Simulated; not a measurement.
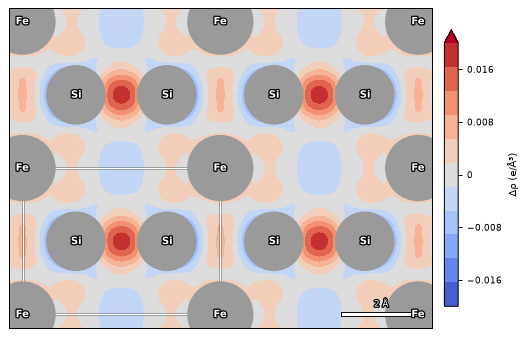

FeSi₂: difference of two self-consistent densities at the same geometry, ρ(r2SCAN) − ρ(PBE), on the (11̄0) plane of the conventional cell. Grey discs cover the cores, where the PAW densities can't be compared. Cores are masked to 0.9 Å (Fe) and 0.8 Å (Si).

Space group P4/mmm; not relaxed (largest force 0.5 eV/Å); spin-polarised. r2SCAN tends to overestimate the moments of metals.

Both runs: unnamed code, scalar-relativistic, plane waves and PAW, same cutoff, k-points and PAW files (made with PBE).

What differs between the two levels of theory?

Answer. Against PBE, and outside the masked cores, the largest gain, 0.018 e/Å³, lies 1.2 Å from a silicon nucleus, and the largest loss lies at the edge of the masked core of Fe.
- Bader charges are Fe −0.52 and Si +0.26 e with PBE and Fe −0.54 and Si +0.27 e with r2SCAN. Among metals such charges hang on how the charge between the atoms is shared out.
- At this volume the pressure is 4 GPa with PBE and −1 GPa with r2SCAN.

Run times: 59 s (r2SCAN) and 42 s (base cell), on 2 threads of Arm Neoverse N1, on a shared host.
